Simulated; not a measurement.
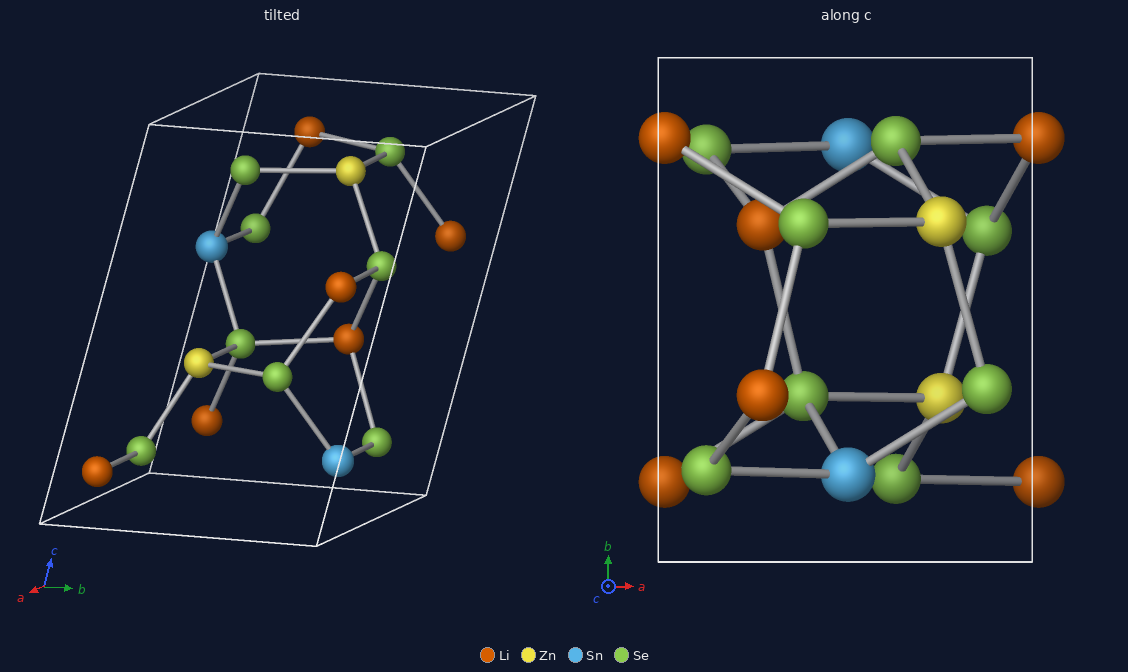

This ball-and-stick model is shown slightly off an axis and along the c axis. The wireframe shows the conventional unit cell. Cell: a = 6.73 Å, b = 7.08 Å, c = 10.75 Å, α = 90.00°, β = 128.74°, γ = 90.00°.

About the cell: it is a measured structure from the Crystallography Open Database, scaled to 102.1 % of the listed volume, and it is unrelaxed. It went into a calculation with the program.

**In words:**

Formula: Li2ZnSnSe4. The structure has Pc (No. 7) symmetry and a primitive monoclinic lattice. The cell has 16 atoms, namely 4 Li, 2 Zn, 2 Sn, 8 Se. Each Li has four Se in a distorted tetrahedral arrangement at about 2.4 to 2.6 Å. Around each Zn lie four Se in a tetrahedral arrangement at about 2.5 Å. Sn bonds to four Se in a tetrahedral arrangement at about 2.5 Å. Around each Se lie two Li, one Zn and one Sn in a distorted tetrahedral arrangement (about 2.4 to 2.6 Å to Li, 2.5 Å to Zn, 2.5 Å to Sn). The bonds build a three-dimensional framework.

The calculation used DFT, PAW plane waves, r2SCAN, with a kinetic-energy cutoff of 500 eV, k-points about 0.25 Å⁻¹ apart, cold smearing of 0.048 eV, no spin polarisation.

**Predict the gap.**

A semiconductor at this level, with a gap of 2.11 eV on the k-mesh.

**List the Bader charges.**

Li +0.88 e; Zn +0.84 e; Sn +1.33 e; Se -0.98 e.

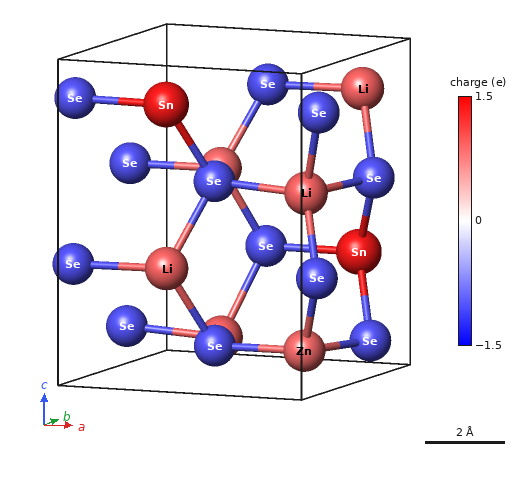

The atoms coloured by those charges. The run's cell of 16 atoms is drawn, so axes and origin can differ from the first picture.

**Is the structure in equilibrium?**

No. The largest force is 0.35 eV/Å. The pressure is -0.1 GPa, close to zero.

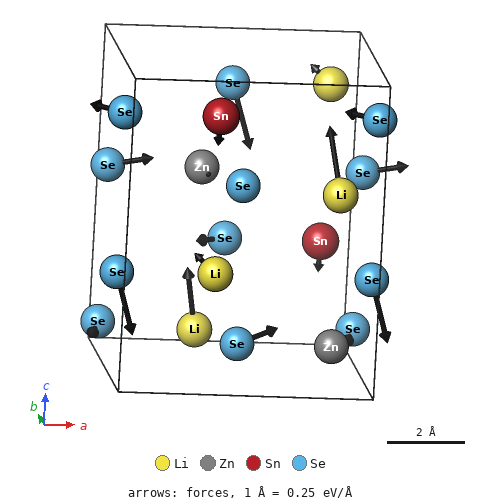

The forces as arrows. The run's cell of 16 atoms is drawn, so axes and origin can differ from the first picture.

Timing: the run behind this (16 atoms in its input) took 10 min (wall time) on one thread (processor not recorded). The program was a development build.
